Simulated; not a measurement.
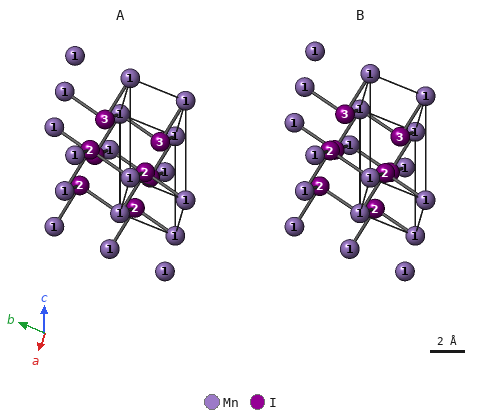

Two geometries of a crystal of MnI2 (set up in P-3m1), drawn at one scale. One is the start of a relaxation, the other its converged end. Style: ball-and-stick. Shown: the cell of the calculation, repeated 2 × 2 × 1 with one cell outlined, from a free direction.

Method: DFT r2SCAN, scalar-relativistic, plane waves, PAW. Settings: plane-wave cutoff 500 eV; k-point mesh 6 × 6 × 4; occupations gaussian; smearing width 0.02 eV; collinear spin; cell and atoms relaxed; force threshold 0.005 eV/Å; at most 80 steps.

### Which of the two is the end point?

Structure B is the relaxed one. The energy falls by 31.8 meV per cell of the calculation in 4 accepted moves (6 points after the start). The largest force component goes from 0.36 to 0.00055 eV/Å. The pressure goes from −0.56 to 0.00 GPa. The line search rejected the trial step at point 1 of the run, counted from 0. At 1 point the geometry stayed and the basis and grid were re-selected for the new cell (energy shift of 1.5 meV per cell of the calculation at most each time). The largest moves relative to the cell, 0.13 Å, are those of I2 and I3. I2 goes along −c. Mn stays in place. Cell: a = b 4.160 → 4.159 Å (0.0 %), c 6.820 → 7.128 Å (+4.5 %). Volume +4.5 %. Among the contacts that change: Mn1–I2 2.945 → 2.917 Å. The space group stays P-3m1 (No. 164). The run took 3.5 min on 1 thread of Arm Neoverse V2, on a shared host, peak memory 0.73 GiB.

Limits of the set-up: without a dispersion correction the spacing of layers or molecules that only dispersion holds together is unreliable.
